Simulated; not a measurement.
# Run report: MoS2, geometry relaxation (part 2 of 2)

MoS2 (slab, 6 atoms in the cell); DFT PBE+D3(BJ), scalar-relativistic, plane waves, PAW, no spin polarisation; cutoff 420 eV, 12×12×1 k-mesh, Gaussian smearing of 0.02 eV. The structure derives from an entry of the Crystallography Open Database.

Geometry of the input (Å; fractional positions):
```
3.1492  0.0000  0.0000
-1.5746  2.7273  0.0000
0.0000  0.0000  44.3529
S  0.3333  0.6667  0.3966
Mo 0.6667  0.3333  0.4319
S  0.3333  0.6667  0.4672
S  0.6667  0.3333  0.5328
Mo 0.3333  0.6667  0.5681
S  0.6667  0.3333  0.6034
```

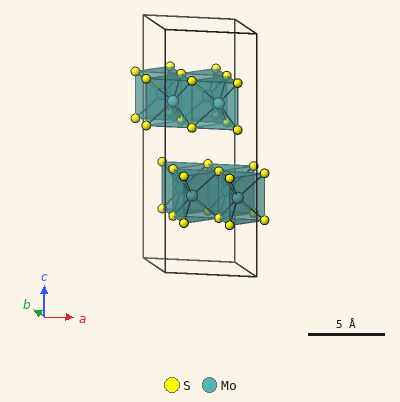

Figure 1. The geometry at step 2 of the log (polyhedral view of the 2 × 2 repeat of the cell, with the vacuum cut short, seen slightly off an axis; polyhedra are completed across the faces of the cell).

### What the program printed, continued
```
SCF iter   1: F=—  HF=-13527.799787 eV  |F-HF|=—  |Δ(HF+E_count)|=         —  Δρ=2.81e-4  dr2=2.35e-4  ethr=4.48e-7  ⟨swp⟩=3.8  Hψ=4198  notcnv=0
preconditioner: auto → Resta (q_TF=auto, 1.957 Å⁻¹)  ε∞=3.1  [insulator: Δε(μ)=1.208 eV  Ē_g=7.792 eV  σ=0.020 eV  W_gap=1.00  n_scr=26 (ndim 8)  ℏωp=11.4 eV  f_vac=0.710  D(μ)=0.00/eV (n_scr^D=0)  ε∞_Penn≈3.1  vacuum switching on, ρ_ref=4.4e-3 e/Å³]
SCF iter   2: F=—  HF=-13527.799754 eV  |F-HF|=—  |Δ(HF+E_count)|=   3.29e-5  Δρ=1.37e-4  dr2=1.06e-4  ethr=4.48e-7  ⟨swp⟩=2.6  Hψ=984  notcnv=0
SCF iter   3: F=—  HF=-13527.799758 eV  |F-HF|=—  |Δ(HF+E_count)|=   3.90e-6  Δρ=1.02e-4  dr2=1.37e-4  ethr=2.04e-7  ⟨swp⟩=3.3  Hψ=1234  notcnv=0
SCF iter   4: F=—  HF=-13527.799747 eV  |F-HF|=—  |Δ(HF+E_count)|=   1.11e-5  Δρ=2.19e-5  dr2=1.42e-6  ethr=2.04e-7  ⟨swp⟩=2.5  Hψ=825  notcnv=0
SCF iter   5: F=—  HF=-13527.799577 eV  |F-HF|=—  |Δ(HF+E_count)|=   1.71e-4  Δρ=1.36e-5  dr2=1.37e-6  ethr=2.73e-9  ⟨swp⟩=3.5  Hψ=1494  notcnv=0
SCF iter   6: F=—  HF=-13527.799577 eV  |F-HF|=—  |Δ(HF+E_count)|=   1.18e-7  Δρ=6.96e-6  dr2=3.92e-7  ethr=2.64e-9  ⟨swp⟩=1.7  Hψ=692  notcnv=0
SCF iter   7: F=-13527.799577 eV  HF=-13527.799577 eV  |F-HF|=5.84e-9  |Δ(HF+E_count)|=   9.72e-9  Δρ=1.18e-6  dr2=1.05e-8  ethr=8.61e-11  ⟨swp⟩=15.4  Hψ=7191  notcnv=0
SCF 4 converged in 7 iterations: F = -13527.799577 eV  dr2 = 1.05e-8
relax step   4: F+E_penalty+E_count = -13527.79957659 eV  Δ(F+E_penalty+E_count) = -1.101e-4 eV  max|allowed force component| = 4.200e-4 eV/Å  Δτ_max = 0.0045 Å  P = -0.004 N/m  Ω = 381.557 Å³  energy of the carried Pulay correction = -1.987e-5 eV  fix = [c, alpha, beta]  reactions: c -0.000 N/m  (7 SCF iters, dr2 threshold 4.48e-8 eV, accepted)
Initial wavefunctions: pseudopotential atomic-orbital guess (no wavefunctions were taken with the density)
iter 1 solved again at ethr=7.65e-8 eV; its pass at ethr=3.10e-3 eV (dr2=3.98e-5 eV) is discarded
SCF iter   1: F=—  HF=-13527.799558 eV  |F-HF|=—  |Δ(HF+E_count)|=         —  Δρ=1.28e-5  dr2=2.44e-8  ethr=7.65e-8  ⟨swp⟩=6.6  Hψ=8162  notcnv=0
preconditioner: auto → Resta (q_TF=auto, 1.957 Å⁻¹)  ε∞=3.1  [insulator: Δε(μ)=1.209 eV  Ē_g=7.792 eV  σ=0.020 eV  W_gap=1.00  n_scr=26 (ndim 8)  ℏωp=11.4 eV  f_vac=0.710  D(μ)=0.00/eV (n_scr^D=0)  ε∞_Penn≈3.1  vacuum switching on, ρ_ref=4.4e-3 e/Å³]
SCF iter   2: F=—  HF=-13527.799517 eV  |F-HF|=—  |Δ(HF+E_count)|=   4.08e-5  Δρ=6.47e-6  dr2=1.31e-8  ethr=4.70e-11  ⟨swp⟩=5.1  Hψ=2232  notcnv=0
SCF iter   3: F=—  HF=-13527.799571 eV  |F-HF|=—  |Δ(HF+E_count)|=   5.37e-5  Δρ=2.86e-6  dr2=1.45e-8  ethr=2.52e-11  ⟨swp⟩=3.6  Hψ=1143  notcnv=0
SCF iter   4: F=—  HF=-13527.799594 eV  |F-HF|=—  |Δ(HF+E_count)|=   2.27e-5  Δρ=5.27e-7  dr2=5.12e-10  ethr=2.52e-11  ⟨swp⟩=2.9  Hψ=927  notcnv=0
SCF iter   5: F=—  HF=-13527.799596 eV  |F-HF|=—  |Δ(HF+E_count)|=   2.32e-6  Δρ=1.48e-7  dr2=9.74e-11  ethr=1.00e-12  ⟨swp⟩=4.2  Hψ=1480  notcnv=0
SCF iter   6: F=—  HF=-13527.799596 eV  |F-HF|=—  |Δ(HF+E_count)|=   6.76e-8  Δρ=8.33e-8  dr2=5.90e-11  ethr=1.00e-12  ⟨swp⟩=1.8  Hψ=722  notcnv=0
SCF iter   7: F=—  HF=-13527.799596 eV  |F-HF|=—  |Δ(HF+E_count)|=   8.62e-8  Δρ=4.64e-8  dr2=1.90e-11  ethr=1.00e-12  ⟨swp⟩=1.9  Hψ=787  notcnv=0
SCF iter   8: F=-13527.799596 eV  HF=-13527.799596 eV  |F-HF|=8.34e-9  |Δ(HF+E_count)|=   7.31e-9  Δρ=1.61e-8  dr2=1.80e-12  ethr=1.00e-12  ⟨swp⟩=10.4  Hψ=4552  notcnv=0
SCF 5 converged in 8 iterations: F = -13527.799596 eV  dr2 = 1.80e-12
relax step   5: F+E_penalty+E_count = -13527.79959624 eV  Δ(F+E_penalty+E_count) = -1.964e-5 eV  max|allowed force component| = 4.183e-4 eV/Å  Δτ_max = 0.0000 Å  P = -0.004 N/m  Ω = 381.557 Å³  fix = [c, alpha, beta]  reactions: c -0.000 N/m  stress off target by 3.72e-3 N/m on what of the cell is left free  SCF on the basis re-selected at this cell (its energy is not comparable with the rows above)  (8 SCF iters)
basis re-selected at this cell: Δ(F+E_penalty+E_count) = -1.964e-5 eV, ΔP = +0.000 N/m vs the last step (what re-selecting the basis moved, of the pressure what is left beyond the Pulay correction that the steps carried, after the strain that the cell walked since its last selection, with what the two solves' SCF thresholds leave and, on support functions, any second-order correction that the steps lacked; it is no measure of the basis error at this ecutwfc). This SCF's stress stands 3.72e-3 N/m from its target on what of the cell is left free (relax.cell.stress_2d_tol is 2.00e-2 N/m) and its largest allowed force component is 4.18e-4 eV/Å (relax.f_tol is 5.00e-3 eV/Å): within both
WARN: The input density's exchange-correlation potential varies sharply where the density is thin. Do not read a vacuum level from v_tot or v_xc, or from such a field of the output density. On a cell that repeats whose density bears no net charge and no dipole along the vacuum's axis use v_es (v_loc + v_h of the components); under efield.dipole_correction with no amplitude use v_es + v_field, which holds any external_charges[].barrier, or the levels of the report's work_function block, which leave it out; under a non-zero efield.amplitude the vacuum is tilted and has no level; on a cell that repeats and bears such a dipole with no correction it is tilted too, and efield.dipole_correction with no amplitude gives each side of its ramp a level where efield: is served; in a cell that repeats whose density bears a net charge (total_charge, or a fill off its count) it is curved and has none; of a slab under crystal.periodic whose density bears no net charge use v_es, which has a level on each side, short of where the two are joined; of another it falls or rises all the way out and has none; of a slab beside external_charges read slab_vacuum_level instead, which it has where they leave it neutral. The grid or the basis barely resolves most such structure, and the values can differ between equally converged runs; as a rule a tighter scf.convergence.dr2_threshold does not remove it. Where the density itself ripples (under the LDA too) a higher basis.ecutwfc lessens it. The files hold the spikes' plane waves up to the density's cutoff. Files: v_tot and the like, and their columns of v_z.tsv (output.write_potential); v_xc and the like, and their columns of v_comp_z.tsv (output.write_potential_components); where files of the output density stand in their place, no point of their own thin density is over the threshold below, and this is of outcome.potential() and, of a run that writes arrays (npy), the arrays of these names. Measured: with its Gaussian average of σ = 0.25 Å subtracted twice, the exchange-correlation potential is over 0.1 eV at 4 of the grid points where the equally averaged density (valence and model cores) is under 1e-3 e/Å³, and 0.112 eV at the most among them, at an averaged density of 3.1e-8 e/Å³. See output.write_potential in the manual, Limitations
SCF converged after 8 iterations
Free energy (F): -13527.799596 eV
Harris-Foulkes:  -13527.799596 eV  (|F-HF|=8.34e-9)
Internal energy: -13527.799596 eV  (E = F + TS)
E sigma→0 (E₀):  -13527.799596 eV
Fermi energy:    -4.818163 eV
--- Per-component energies (eV) ---
  E_band       = -1152.444301
  E_kinetic    = 1313.425115
  E_local      = -212439.830873  (includes V_loc(G=0)·N_el)
  E_nonlocal   = 398.410000
  E_hartree    = 105346.533979
  E_xc         = -757.549433
  E_vxc        = -810.730587  (∫ρ·V_xc dr)
  E_paw        = -8803.143037  (= ΣΔE_a)
  E_vpaw       = -306.785894  (= ΣTr[D̂ρ^β])
  E_aug_tail   = 0.000080  (compensation charges beyond the density's cutoff)
  E_ewald      = 101416.607297
  E_disp       = -2.252725  (pairwise vdW)
  E_smearing   = -0.000000  (= −TS)
  E_closure    = 0.000000  (closes the sum)
  Σ components = -13527.799596   (vs F -13527.799596, Δ=0.00e0)
--- Forces (eV/Å), atoms counted from 1 ---
  atom   1  S     -0.00000000     0.00000000    -0.00035258
  atom   2  Mo     0.00000000     0.00000000    -0.00037621
  atom   3  S     -0.00000000     0.00000000    -0.00041830
  atom   4  S      0.00000000    -0.00000000     0.00041830
  atom   5  Mo    -0.00000000    -0.00000000     0.00037621
  atom   6  S      0.00000000    -0.00000000     0.00035258
  max |Σ_I F_I| component: 1.04e-17 eV/Å
--- 2D stress c σ (N/m, compression-positive) ---
       -0.003722       0.000000       0.000000
        0.000000      -0.003722      -0.000000
        0.000000      -0.000000      -0.000000
  P = ½ c Tr σ = -0.0037 N/m
--- Band table (eV; the first three rows and the last of 19) ---
  k-point 0: bands = ["-66.7512", "-66.7512", "-40.9102", "-40.9101", "-40.6676", "-40.6676", "-40.6676", "-40.6676", "-20.2180", "-20.0420", "-18.9390", "-18.6735", "-11.9626", "-11.3583", "-8.5084", "-8.5084", "-8.4998", "-8.4998", "-8.3515", "-7.3919", "-7.3919", "-7.3624", "-7.3624", "-7.2060", "-6.1877", "-5.4221", "-3.1045", "-3.1045", "-3.0807", "-3.0807", "-2.8998", "-2.8998"]
  k-point 1: bands = ["-66.7483", "-66.7483", "-40.9046", "-40.9045", "-40.6959", "-40.6959", "-40.6740", "-40.6740", "-20.1111", "-19.9358", "-18.8900", "-18.6326", "-11.8430", "-11.2397", "-8.7486", "-8.7344", "-8.6217", "-8.3992", "-8.3869", "-7.9458", "-7.5628", "-7.5304", "-7.2351", "-6.8486", "-6.2020", "-5.5750", "-3.2224", "-3.2083", "-3.1300", "-3.0769", "-3.0521", "-2.9303"]
  k-point 2: bands = ["-66.7406", "-66.7406", "-40.8893", "-40.8893", "-40.7725", "-40.7725", "-40.6915", "-40.6915", "-19.8062", "-19.6342", "-18.7500", "-18.5168", "-11.5373", "-10.9505", "-9.3162", "-9.2669", "-9.1324", "-8.6491", "-8.0990", "-8.0725", "-7.9597", "-7.9254", "-7.2091", "-6.7950", "-6.3404", "-6.0673", "-3.6761", "-3.4500", "-3.3222", "-3.3089", "-3.1824", "-3.0626"]
  k-point 18: bands = ["-66.7032", "-66.7032", "-40.9761", "-40.9761", "-40.9297", "-40.9297", "-40.8160", "-40.8160", "-17.8819", "-17.8819", "-17.8340", "-17.8340", "-11.4848", "-11.3805", "-10.6380", "-10.6380", "-10.1403", "-9.9818", "-9.5559", "-9.5559", "-8.8691", "-8.8691", "-8.0697", "-8.0697", "-5.9826", "-5.8823", "-4.1398", "-4.1398", "-3.2116", "-2.6199", "-2.3291", "-2.3291"]
--- Relaxed structure (4 steps of the walk, 3 accepted, 1 SCFs on fresh bases) ---
  F+E_penalty+E_count = -13527.79959624 eV   max|allowed force component| = 4.183e-4 eV/Å   (the final SCF, on the basis selected at the relaxed cell)
  cell:  # Å, volume = 381.5566 Å³
    - [3.1517613621667397, 2.8891352681235135e-11, 3.186751659120035e-82]
    - [-1.5758806811083905, 2.729505406288198, -2.5129023614725228e-82]
    - [4.488217401652613e-81, -1.4954066162084893e-81, 44.3528702949]
  atoms:
    - { symbol: S, position: [0.3333333333333333, 0.6666666666666665, 0.39638164941497767] }
    - { symbol: Mo, position: [0.6666666666666665, 0.3333333333333332, 0.43172450022704373] }
    - { symbol: S, position: [0.3333333333333333, 0.6666666666666665, 0.46703193091028705] }
    - { symbol: S, position: [0.6666666666666665, 0.3333333333333332, 0.5329680690897127] }
    - { symbol: Mo, position: [0.3333333333333333, 0.6666666666666665, 0.568275499772956] }
    - { symbol: S, position: [0.6666666666666665, 0.3333333333333332, 0.6036183505850222] }
```

### Trajectory as extended XYZ (Å, eV, eV/Å), 5 frames, from step=1 to step=5
```
6
Lattice="3.1492 0.0000 0.0000 -1.5746 2.7273 0.0000 0.0000 0.0000 44.3529" Properties=species:S:1:pos:R:3:forces:R:3 step=1 energy=-13527.79927
S     0.0000    1.8182   17.5882    0.0000   0.0000  -0.0485
Mo    1.5746    0.9091   19.1540    0.0000   0.0000   0.0227
S     0.0000    1.8182   20.7197    0.0000   0.0000   0.0183
S     1.5746    0.9091   23.6331    0.0000   0.0000  -0.0183
Mo    0.0000    1.8182   25.1989    0.0000   0.0000  -0.0227
S     1.5746    0.9091   26.7647    0.0000   0.0000   0.0485
6
Lattice="3.1527 0.0000 0.0000 -1.5764 2.7304 0.0000 0.0000 0.0000 44.3529" Properties=species:S:1:pos:R:3:forces:R:3 step=2 energy=-13527.79920 accepted=F
S     0.0000    1.8202   17.5623    0.0000   0.0000   0.0002
Mo    1.5764    0.9101   19.1296    0.0000   0.0000  -0.0017
S     0.0000    1.8202   20.6950    0.0000   0.0000   0.0205
S     1.5764    0.9101   23.6579    0.0000   0.0000  -0.0205
Mo    0.0000    1.8202   25.2233    0.0000   0.0000   0.0017
S     1.5764    0.9101   26.7906    0.0000   0.0000  -0.0002
6
Lattice="3.1527 0.0000 0.0000 -1.5764 2.7304 0.0000 0.0000 0.0000 44.3529" Properties=species:S:1:pos:R:3:forces:R:3 step=3 energy=-13527.79947
S     0.0000    1.8202   17.5835    0.0000   0.0000   0.0268
Mo    1.5764    0.9101   19.1522    0.0000   0.0000  -0.0119
S     0.0000    1.8202   20.7187    0.0000   0.0000  -0.0210
S     1.5764    0.9101   23.6342    0.0000   0.0000   0.0210
Mo    0.0000    1.8202   25.2006    0.0000   0.0000   0.0119
S     1.5764    0.9101   26.7694    0.0000   0.0000  -0.0268
6
Lattice="3.1518 0.0000 0.0000 -1.5759 2.7295 0.0000 0.0000 0.0000 44.3529" Properties=species:S:1:pos:R:3:forces:R:3 step=4 energy=-13527.79958
S     0.0000    1.8197   17.5807    0.0000   0.0000  -0.0004
Mo    1.5759    0.9098   19.1482    0.0000   0.0000  -0.0004
S     0.0000    1.8197   20.7142    0.0000   0.0000  -0.0004
S     1.5759    0.9098   23.6387    0.0000   0.0000   0.0004
Mo    0.0000    1.8197   25.2047    0.0000   0.0000   0.0004
S     1.5759    0.9098   26.7722    0.0000   0.0000   0.0004
6
Lattice="3.1518 0.0000 0.0000 -1.5759 2.7295 0.0000 0.0000 0.0000 44.3529" Properties=species:S:1:pos:R:3:forces:R:3 step=5 energy=-13527.79960
S     0.0000    1.8197   17.5807    0.0000   0.0000  -0.0004
Mo    1.5759    0.9098   19.1482    0.0000   0.0000  -0.0004
S     0.0000    1.8197   20.7142    0.0000   0.0000  -0.0004
S     1.5759    0.9098   23.6387    0.0000   0.0000   0.0004
Mo    0.0000    1.8197   25.2047    0.0000   0.0000   0.0004
S     1.5759    0.9098   26.7722    0.0000   0.0000   0.0004
```

### Results in brief

```csv
quantity,value
outcome,converged
electrons treated,52
free energy,−13527.7996 eV
"vacuum level above the Fermi level, top face",4.82 eV
"vacuum level above the Fermi level, bottom face",4.82 eV
Fermi energy,−4.818 eV
gap on the k-point mesh,1.21 eV
final volume,381.56 Å³
vacuum level above the Fermi level (upper face),4.82 eV
largest force (length of the vector) at the end,under 0.001 eV/Å
hardware,"2 threads of Arm Neoverse V1, 24 GiB of memory available, shared host"
wall time,55 s (CPU time 1.8 min)
peak memory,0.69 GiB
```

### Notes

Warnings of the run: the exchange-correlation potential is rough where the density is thin.
